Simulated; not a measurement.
# Run report: ZnS, single-point calculation

System: ZnS (2 atoms in the cell).
Method: DFT, PBE, paw_fr, spin-orbit coupling.

The structure derives from an entry of the Crystallography Open Database.

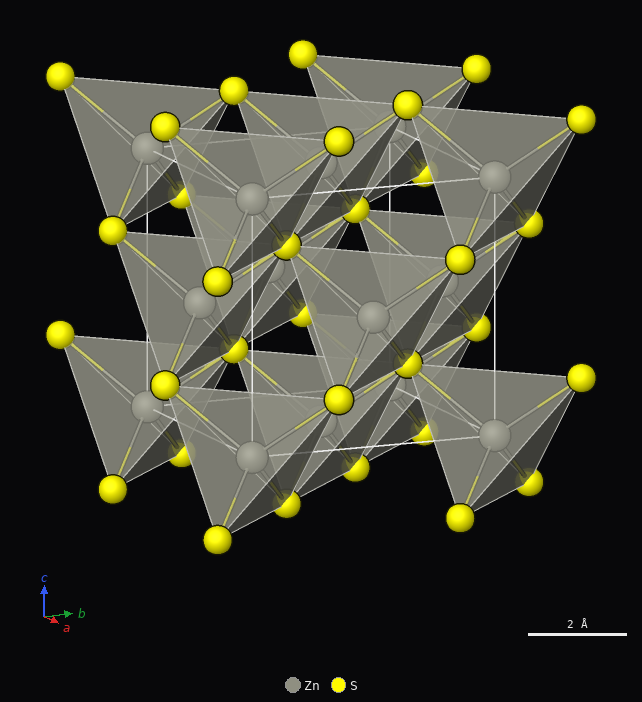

Fig. 1: The input geometry (polyhedral view of the cell 4 times as large as that of the calculation, set on its symmetry axes, seen slightly off an axis; polyhedra are completed across the faces of the cell). An atom can appear more than once, as a periodic image.

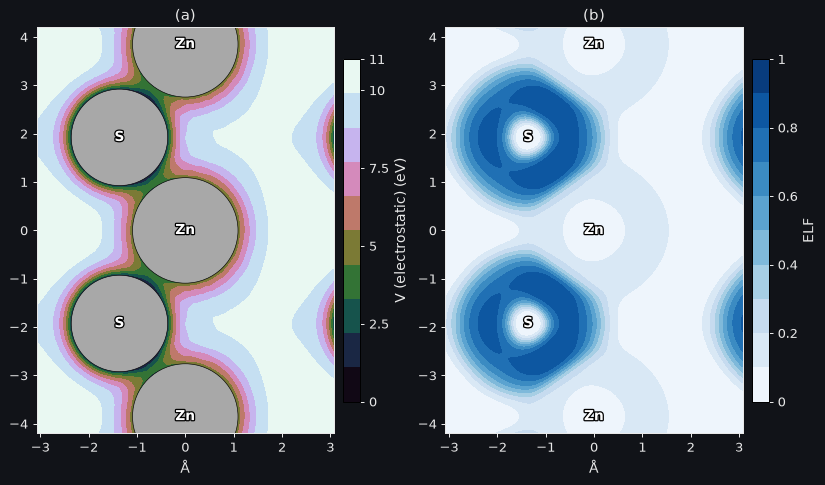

Fig. 2: (a) electrostatic potential (local pseudopotential plus Hartree) felt by an electron; (b) ELF on the (011) plane of the conventional cell. Grey discs, where drawn, cover atomic cores. The section cuts through Zn and S sites. Zn–S (2.36 Å): the ELF is about 0.55 at the midpoint. Outside the cores the potential energy rises away from the atoms and is highest about 2.4 Å from the nearest atoms; outside the discs it spans about 10 eV, and its zero is arbitrary. In a PAW calculation such maps are meaningful between the atoms, not at the nuclei.

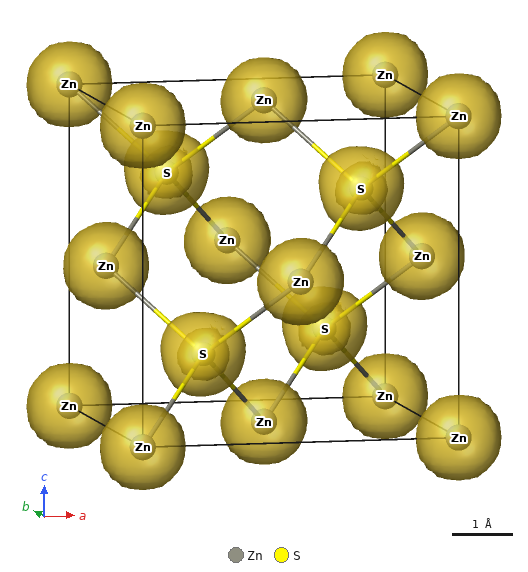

Fig. 3: Isosurface of the valence electron density at 1 e/Å³ (yellow), seen slightly off an axis. Sticks mark near contacts. The outline is the cell set on symmetry axes. At this value the density breaks into separate islands; it holds about 55 % of the electrons treated as valence. It is pinched off along the Zn–S (2.36 Å) contacts. On the grid the lowest density along these lines, outside the cores, is 0.46 e/Å³ (Zn–S, 2.36 Å).

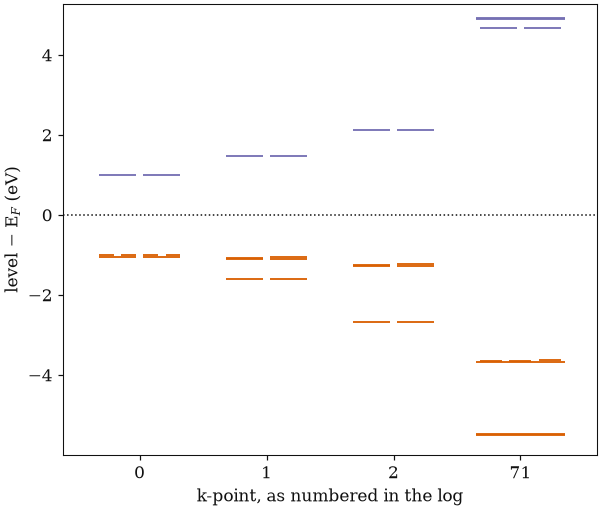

Fig. 4: Kohn–Sham levels near the Fermi level (dotted) at the few k-points that the log prints; levels within 0.02 eV of each other stand side by side. Among these points the highest filled and lowest empty levels are 1.99 eV apart, which is the gap on the mesh.

These pictures come from the run below.

**The input**
```yaml
crystal:
  lattice:
    - [0.0, 2.7217991804, 2.7217991804]
    - [2.7217991804, 0.0, 2.7217991804]
    - [2.7217991804, 2.7217991804, 0.0]
  atoms:
    - { symbol: Zn, position: [0.0, 0.0, 0.0] }
    - { symbol: S, position: [0.75, 0.75, 0.75] }
basis:
  ecutwfc: 420
  ecutrho_ratio: 4
kpoints:
  mp_grid: { grid: [12, 12, 12] }
hamiltonian:
  xc: pbe
  pseudopotentials: { kind: paw_fr }
scf:
  occupations: { method: gaussian, width: 0.05 }
  mixing: { preconditioner: kerker }
output:
  forces: true
  stress: true
  write_density: true
  write_potential: true
  elf: true
  volumetric_format: npy
magnetization:
  noncollinear: true
  spin_orbit: true
```

Launch command:
```bash
dft run input.yaml --threads 2 --pin off --max-ram 2662MiB --backend cpu --events-out ev --progress --plain --runs-dir out
```

**Log**
```
Engine: dft, aarch64-unknown-linux-gnu
Pseudopotentials: kind: paw_fr
Pseudopotential: Zn, paw_fr, valence charge 12, recommended cutoff 420 eV (normal), Zn.paw#standard-fr
Pseudopotential: S, paw_fr, valence charge 6, recommended cutoff 420 eV (normal), S.paw#standard-fr
Functional definition: PBE
  parameter kappa = 0.804
  parameter beta = 0.06672455060314922
  exchange = pbe_x(kappa = kappa, mu = beta*pi^2/3)
  correlation = pbe_c(beta = beta)
non-collinear run that drives no moment, with spin-orbit: no starting moment large enough to seed its density (crystal.atoms[].spin), no starting occupations that ask for one, no magnetisation constraint and no magnetic field, so the semilocal B_xc is pinned to zero
Crystal: 2 atoms, lattice volume = 40.327 Å³
Basis set: ecut = 420 eV, 749 PW (Γ), exchange–correlation on 54×54×54 points (8 copies of the dense FFT grid, shifted against one another)
Bands: 26, of which v1, the nominal top of the filled ones, is band 18 counted from 1 (17 counted from 0)
Symmetry: 24 space group operations + 24 with time reversal
Magnetic group: BNS 216.75 (UNI 1577), of the structure as read, at distance tolerance 3.4e-5 Å
k-points: 72 of 1728 (time reversal used)
Projection manifold: j_resolved (fully-relativistic pseudo-atomic orbitals)
Non-local potential: Zn, projectors of the file, l = 0: 2, l = 1: 4, l = 2: 6, l = 3: 2
Non-local potential: S, projectors of the file, l = 0: 2, l = 1: 4, l = 2: 4
PAW form: soft (Blöchl's): semilocal exchange-correlation on the pseudo side does not see the compensation charge
PAW one-centre angular grid: Zn, 590 points (default); XC on 64 Gauss nodes
PAW one-centre angular grid: S, 110 points (default); XC on 64 Gauss nodes
Initial density: superposition of atomic densities (chi_scale 0.1, normalization cell, long waves kept (reshape's long-wave potential 0.00 eV rms))
Initial wavefunctions: pseudopotential atomic-orbital guess
Functional: x = pbe(κ = 0.804, μ = 0.2195149727645171), c = pbe(β = 0.06672455060314922)
spin=Noncollinear: Kerker preconditioning applied to the charge; magnetization (m_x, m_y, m_z) channels mix plain (no charge-response kernel on spin).
SCF iter   1: F=—  HF=-4222.901010 eV  |F-HF|=—  |Δ(HF+E_count)|=         —  Δρ=3.96e-2  dr2=3.87e-1  dr2_m=0.00e0 (ungated)  ethr=3.10e-3  |M|=0.00e0 ∫|m|=0.00e0 μB  |m|>n=0.0e0 m-floor=0.0e0 τ_xc=0.0e0  β_m=0.30  ⟨swp⟩=8.1  Hψ=11176  notcnv=0  defer=9
SCF iter   2: F=—  HF=-4222.843847 eV  |F-HF|=—  |Δ(HF+E_count)|=   5.72e-2  Δρ=2.51e-2  dr2=1.84e-1  dr2_m=0.00e0 (ungated)  ethr=2.15e-3  |M|=0.00e0 ∫|m|=0.00e0 μB  |m|>n=0.0e0 m-floor=0.0e0 τ_xc=0.0e0  β_m=0.53  ⟨swp⟩=1.6  Hψ=2559  notcnv=0  defer=95
SCF iter   3: F=—  HF=-4222.809494 eV  |F-HF|=—  |Δ(HF+E_count)|=   3.44e-2  Δρ=1.07e-2  dr2=3.62e-2  dr2_m=0.00e0 (ungated)  ethr=1.02e-3  |M|=0.00e0 ∫|m|=0.00e0 μB  |m|>n=0.0e0 m-floor=0.0e0 τ_xc=0.0e0  β_m=0.52  ⟨swp⟩=3.0  Hψ=2711  notcnv=0  defer=219
SCF iter   4: F=—  HF=-4222.804138 eV  |F-HF|=—  |Δ(HF+E_count)|=   5.36e-3  Δρ=3.53e-3  dr2=4.57e-3  dr2_m=0.00e0 (ungated)  ethr=2.01e-4  |M|=0.00e0 ∫|m|=0.00e0 μB  |m|>n=0.0e0 m-floor=0.0e0 τ_xc=0.0e0  β_m=0.76  ⟨swp⟩=2.0  Hψ=3084  notcnv=0  defer=258
SCF iter   5: F=—  HF=-4222.806937 eV  |F-HF|=—  |Δ(HF+E_count)|=   2.80e-3  Δρ=8.99e-4  dr2=3.67e-4  dr2_m=0.00e0 (ungated)  ethr=2.54e-5  |M|=0.00e0 ∫|m|=0.00e0 μB  |m|>n=0.0e0 m-floor=0.0e0 τ_xc=0.0e0  β_m=0.86  ⟨swp⟩=2.5  Hψ=3582  notcnv=0  defer=256
SCF iter   6: F=—  HF=-4222.807508 eV  |F-HF|=—  |Δ(HF+E_count)|=   5.70e-4  Δρ=3.95e-4  dr2=8.13e-5  dr2_m=0.00e0 (ungated)  ethr=2.04e-6  |M|=0.00e0 ∫|m|=0.00e0 μB  |m|>n=0.0e0 m-floor=0.0e0 τ_xc=0.0e0  β_m=0.93  ⟨swp⟩=2.5  Hψ=2849  notcnv=0  defer=256
SCF iter   7: F=—  HF=-4222.807626 eV  |F-HF|=—  |Δ(HF+E_count)|=   1.18e-4  Δρ=9.04e-5  dr2=1.51e-6  dr2_m=0.00e0 (ungated)  ethr=4.51e-7  |M|=0.00e0 ∫|m|=0.00e0 μB  |m|>n=0.0e0 m-floor=0.0e0 τ_xc=0.0e0  β_m=0.96  ⟨swp⟩=2.0  Hψ=2844  notcnv=0  defer=256
SCF iter   8: F=-4222.807631 eV  HF=-4222.807631 eV  |F-HF|=2.60e-7  |Δ(HF+E_count)|=   4.49e-6  Δρ=1.79e-5  dr2=9.95e-8  dr2_m=0.00e0 (ungated)  ethr=5.56e-10  |M|=0.00e0 ∫|m|=0.00e0 μB  |m|>n=0.0e0 m-floor=0.0e0 τ_xc=0.0e0  ⟨swp⟩=10.7  Hψ=14433  notcnv=0
SCF 1 converged in 8 iterations: F = -4222.807631 eV  dr2 = 9.95e-8
  greatest PAW one-centre occupation: 0.983 electrons in one spin orbital (limit 2), on the Zn atom at site 0 (counted from 0), in its partial waves of l = 2
SCF converged after 8 iterations
Magnetization: |M| = 0.0000 μB,  M = (+0.0000, +0.0000, +0.0000) μB
Absolute magnetization: 0.0000 μB (∫|m|)
  site 0: m = (+0.0000, +0.0000, +0.0000) μB, |m| = 0.0000 μB  (R = 0.97 Å)
  site 1: m = (+0.0000, +0.0000, +0.0000) μB, |m| = 0.0000 μB  (R = 0.97 Å)
Free energy (F): -4222.807631 eV
Harris-Foulkes:  -4222.807631 eV  (|F-HF|=2.60e-7)
Internal energy: -4222.807631 eV  (E = F + TS)
E sigma→0 (E₀):  -4222.807631 eV
Fermi energy:    6.523329 eV
--- Per-component energies (eV) ---
  E_band       = 1.330939
  E_kinetic    = 237.807577
  E_local      = -2055.062747  (includes V_loc(G=0)·N_el)
  E_nonlocal   = 642.958009
  E_hartree    = 858.817907
  E_xc         = -234.114019
  E_vxc        = -139.169066  (∫ρ·V_xc dr)
  E_paw        = -2428.952173  (= ΣΔE_a)
  E_vpaw       = -402.843824  (= ΣTr[D̂ρ^β])
  E_aug_tail   = -0.000347  (compensation charges beyond the density's cutoff)
  E_ewald      = -1244.261838
  E_smearing   = -0.000000  (= −TS)
  E_closure    = 0.000000  (closes the sum)
  Σ components = -4222.807631   (vs F -4222.807631, Δ=0.00e0)
--- Forces (eV/Å), atoms counted from 1 ---
  atom   1  Zn    -0.00000000     0.00000000    -0.00000000
  atom   2  S      0.00000000    -0.00000000     0.00000000
  max |Σ_I F_I| component: 2.78e-17 eV/Å
--- Stress (GPa, compression-positive) ---
       -0.011245      -0.000000      -0.000000
       -0.000000      -0.011245       0.000000
       -0.000000       0.000000      -0.011245
  P = ⅓ Tr σ = -0.0112 GPa (-0.112 kbar)
--- Band table (eV; the first three rows and the last of 72) ---
  k-point 0: bands = ["-7.4872", "-7.4872", "-0.8512", "-0.8512", "-0.8512", "-0.8512", "-0.6292", "-0.6292", "-0.2276", "-0.2276", "-0.2276", "-0.2276", "5.4659", "5.4659", "5.5257", "5.5257", "5.5257", "5.5257", "7.5201", "7.5201", "11.7895", "11.7895", "11.9385", "11.9385", "11.9385", "11.9385"]
  k-point 1: bands = ["-7.4364", "-7.4364", "-0.8548", "-0.8454", "-0.8454", "-0.8356", "-0.6229", "-0.6229", "-0.2371", "-0.2314", "-0.2314", "-0.2129", "4.9220", "4.9220", "5.4207", "5.4207", "5.4552", "5.4639", "7.9889", "7.9889", "11.7861", "11.7861", "11.9805", "11.9805", "12.0558", "12.0560"]
  k-point 2: bands = ["-7.2924", "-7.2924", "-0.8468", "-0.8247", "-0.8247", "-0.8126", "-0.6022", "-0.6022", "-0.2407", "-0.2407", "-0.2375", "-0.1944", "3.8483", "3.8483", "5.2495", "5.2495", "5.2812", "5.2962", "8.6373", "8.6373", "11.8406", "11.8406", "12.2348", "12.2348", "12.3254", "12.3266"]
  k-point 71: bands = ["-6.2964", "-6.2935", "-0.7494", "-0.6319", "-0.5781", "-0.4881", "-0.3877", "-0.2903", "-0.2408", "-0.1700", "0.0993", "0.1942", "1.0102", "1.0361", "2.8469", "2.8714", "2.8754", "2.8841", "11.1988", "11.2005", "11.4135", "11.4487", "13.2713", "13.3447", "13.6989", "13.7209"]
```

**File rho_z.tsv**
```
# z_ang	rho[e/angstrom^3]	m_x[e/angstrom^3]	m_y[e/angstrom^3]	m_z[e/angstrom^3]	m_norm[e/angstrom^3]
# format = dft-planar-average/11
# lattice	0.000000000	2.721799180	2.721799180
# lattice	2.721799180	0.000000000	2.721799180
# lattice	2.721799180	2.721799180	0.000000000
# sites	2
# site	30	0.000000000	0.000000000	0.000000000
# site	16	4.082698771	4.082698771	4.082698771
0.000000	1.393706e0	0.000000e0	0.000000e0	0.000000e0	0.000000e0
0.142563	1.213158e0	0.000000e0	0.000000e0	0.000000e0	0.000000e0
0.285126	8.630285e-1	0.000000e0	0.000000e0	0.000000e0	0.000000e0
0.427689	5.359319e-1	0.000000e0	0.000000e0	0.000000e0	0.000000e0
0.570253	3.231637e-1	0.000000e0	0.000000e0	0.000000e0	0.000000e0
0.712816	2.077605e-1	0.000000e0	0.000000e0	0.000000e0	0.000000e0
0.855379	1.466256e-1	0.000000e0	0.000000e0	0.000000e0	0.000000e0
0.997942	1.128862e-1	0.000000e0	0.000000e0	0.000000e0	0.000000e0
1.140505	9.604912e-2	0.000000e0	0.000000e0	0.000000e0	0.000000e0
1.283068	9.145494e-2	0.000000e0	0.000000e0	0.000000e0	0.000000e0
1.425632	9.619133e-2	0.000000e0	0.000000e0	0.000000e0	0.000000e0
1.568195	1.091290e-1	0.000000e0	0.000000e0	0.000000e0	0.000000e0
1.710758	1.300905e-1	0.000000e0	0.000000e0	0.000000e0	0.000000e0
1.853321	1.590223e-1	0.000000e0	0.000000e0	0.000000e0	0.000000e0
1.995884	1.944283e-1	0.000000e0	0.000000e0	0.000000e0	0.000000e0
2.138447	2.327211e-1	0.000000e0	0.000000e0	0.000000e0	0.000000e0
2.281011	2.689439e-1	0.000000e0	0.000000e0	0.000000e0	0.000000e0
2.423574	2.991081e-1	0.000000e0	0.000000e0	0.000000e0	0.000000e0
2.566137	3.234139e-1	0.000000e0	0.000000e0	0.000000e0	0.000000e0
2.708700	3.468446e-1	0.000000e0	0.000000e0	0.000000e0	0.000000e0
2.851263	3.766613e-1	0.000000e0	0.000000e0	0.000000e0	0.000000e0
2.993826	4.181514e-1	0.000000e0	0.000000e0	0.000000e0	0.000000e0
3.136390	4.774174e-1	0.000000e0	0.000000e0	0.000000e0	0.000000e0
3.278953	5.747474e-1	0.000000e0	0.000000e0	0.000000e0	0.000000e0
3.421516	7.489395e-1	0.000000e0	0.000000e0	0.000000e0	0.000000e0
3.564079	1.017557e0	0.000000e0	0.000000e0	0.000000e0	0.000000e0
3.706642	1.294284e0	0.000000e0	0.000000e0	0.000000e0	0.000000e0
```

**File v_z.tsv**
```
# z_ang	v_es[eV]	v_tot[eV]	b_x[eV]	b_y[eV]	b_z[eV]
# format = dft-planar-average/11
# xc	pbe
# density_cutoff_ev	1680
# datasets	Zn=:simpson_from_first_knot:soft	S=:simpson_from_first_knot:soft
# lattice	0.000000000	2.721799180	2.721799180
# lattice	2.721799180	0.000000000	2.721799180
# lattice	2.721799180	2.721799180	0.000000000
# sites	2
# site	30	0.000000000	0.000000000	0.000000000
# site	16	4.082698771	4.082698771	4.082698771
0.000000	-6.525807e-1	-1.251143e1	0.000000e0	0.000000e0	0.000000e0
0.142563	3.427917e-1	-1.099830e1	0.000000e0	0.000000e0	0.000000e0
0.285126	1.358711e0	-9.306956e0	0.000000e0	0.000000e0	0.000000e0
0.427689	2.479181e0	-7.381522e0	0.000000e0	0.000000e0	0.000000e0
0.570253	3.705538e0	-5.257486e0	0.000000e0	0.000000e0	0.000000e0
0.712816	4.998285e0	-3.065987e0	0.000000e0	0.000000e0	0.000000e0
0.855379	6.311856e0	-9.635927e-1	0.000000e0	0.000000e0	0.000000e0
0.997942	7.530697e0	7.963153e-1	0.000000e0	0.000000e0	0.000000e0
1.140505	8.460974e0	1.952715e0	0.000000e0	0.000000e0	0.000000e0
1.283068	8.977675e0	2.527340e0	0.000000e0	0.000000e0	0.000000e0
1.425632	9.187375e0	2.713909e0	0.000000e0	0.000000e0	0.000000e0
1.568195	9.185279e0	2.508296e0	0.000000e0	0.000000e0	0.000000e0
1.710758	8.918075e0	1.867855e0	0.000000e0	0.000000e0	0.000000e0
1.853321	8.287897e0	7.743061e-1	0.000000e0	0.000000e0	0.000000e0
1.995884	7.206056e0	-8.434122e-1	0.000000e0	0.000000e0	0.000000e0
2.138447	5.768143e0	-2.832728e0	0.000000e0	0.000000e0	0.000000e0
2.281011	4.248979e0	-4.895922e0	0.000000e0	0.000000e0	0.000000e0
2.423574	2.927239e0	-6.798219e0	0.000000e0	0.000000e0	0.000000e0
2.566137	1.911982e0	-8.420346e0	0.000000e0	0.000000e0	0.000000e0
2.708700	1.010904e0	-9.882792e0	0.000000e0	0.000000e0	0.000000e0
2.851263	-5.178348e-3	-1.134552e1	0.000000e0	0.000000e0	0.000000e0
2.993826	-1.081730e0	-1.276786e1	0.000000e0	0.000000e0	0.000000e0
3.136390	-2.030278e0	-1.400739e1	0.000000e0	0.000000e0	0.000000e0
3.278953	-2.667113e0	-1.485588e1	0.000000e0	0.000000e0	0.000000e0
3.421516	-2.834449e0	-1.513778e1	0.000000e0	0.000000e0	0.000000e0
3.564079	-2.453834e0	-1.477336e1	0.000000e0	0.000000e0	0.000000e0
3.706642	-1.643921e0	-1.382996e1	0.000000e0	0.000000e0	0.000000e0
```

**Results in brief**

- outcome: converged
- space group (tolerance 0.01 Å): F-43m (216)
- electrons treated: 18
- free energy: −4222.8076 eV
- Fermi energy: 6.523 eV
- gap on the k-point mesh: 1.99 eV
- net moment of the cell: 0.00 μB
- integrated absolute moment: 0.00 μB
- pressure: −0.01 GPa
- largest force (length of the vector): under 0.001 eV/Å
- hardware: 2 threads of Arm Neoverse V2, 24 GiB of memory available, shared host
- wall time: 15 s (CPU time 29 s)
- peak memory: 0.48 GiB

Settings noted for this run: magnetization = null, hamiltonian.pseudopotentials = {"kind": "paw_fr"}, magnetization = {"noncollinear": true, "spin_orbit": true}, scf.mixing.preconditioner = "kerker".
